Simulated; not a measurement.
```
CELL_PARAMETERS angstrom
5.03800 0.00000 0.00000
-2.51900 4.36304 0.00000
0.00000 0.00000 13.77200
ATOMIC_POSITIONS crystal
Fe 0.66667 0.33333 0.17907
Fe 0.33333 0.66667 0.51241
Fe 0.00000 0.00000 0.84574
Fe 0.33333 0.66667 0.32093
Fe 0.00000 0.00000 0.65426
Fe 0.66667 0.33333 0.98759
Fe 0.00000 0.00000 0.15426
Fe 0.66667 0.33333 0.48759
Fe 0.33333 0.66667 0.82093
Fe 0.33333 0.66667 0.01241
Fe 0.00000 0.00000 0.34574
Fe 0.66667 0.33333 0.67907
O 0.98050 0.33333 0.08333
O 0.64717 0.66667 0.41667
O 0.31383 0.00000 0.75000
O 0.66667 0.64717 0.08333
O 0.33333 0.98050 0.41667
O 0.00000 0.31383 0.75000
O 0.35283 0.01950 0.08333
O 0.01950 0.35283 0.41667
O 0.68617 0.68617 0.75000
O 0.68617 0.00000 0.25000
O 0.35283 0.33333 0.58333
O 0.01950 0.66667 0.91667
O 0.00000 0.68617 0.25000
O 0.66667 0.01950 0.58333
O 0.33333 0.35283 0.91667
O 0.31383 0.31383 0.25000
O 0.98050 0.64717 0.58333
O 0.64717 0.98050 0.91667
```

Space group R-3c; computed pressure about −17 GPa in this cell; the SCF solution may not be the lowest one; the program warned that another magnetic order may lie lower; spin-polarised.

All numbers below come from DFT PBEsol, scalar-relativistic, plane waves, PAW.

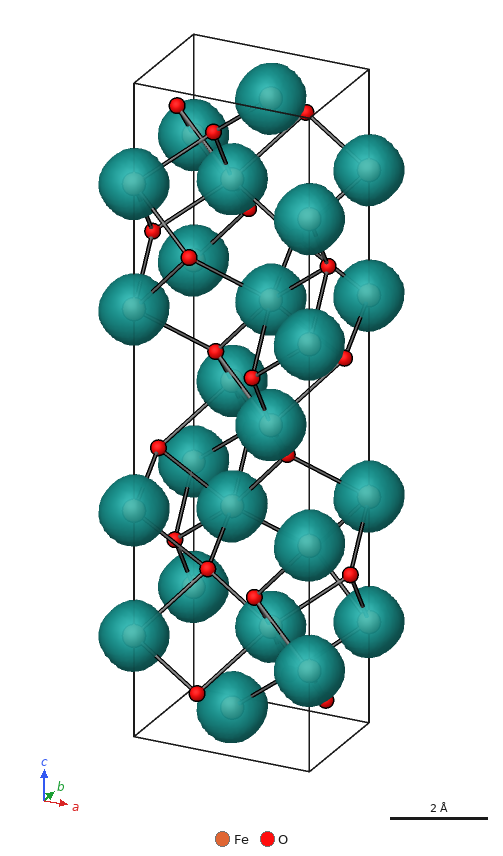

Fe2O3. Isosurface of the spin density at +0.4 e/Å³ (teal), seen slightly off an axis. Sticks mark near contacts.

In a PAW calculation such maps are meaningful between the atoms, not at the nuclei.

Where is the spin, and how is it ordered?

Answer. The largest spin moments sit on Fe: +2.7 μB (×12) in one cell of 30 atoms, with smaller moments on other sites: O (up to +0.12 μB): parallel main moments (a ferromagnetic arrangement) in this solution. The cell of the calculation (10 atoms) carries 12.6 μB of net spin moment.

The PBEsol relaxation behind this (10 atoms in its input) took 7.3 min on 2 threads of virtual AMD Turin (Zen 5), with a peak memory of 1.8 GiB. Launch command: `dft run input.yaml --threads 2 --pin off --max-ram 5120MiB --backend cpu --events-out ev --progress --plain --runs-dir out`. The host was shared with other jobs. The program was a development build.
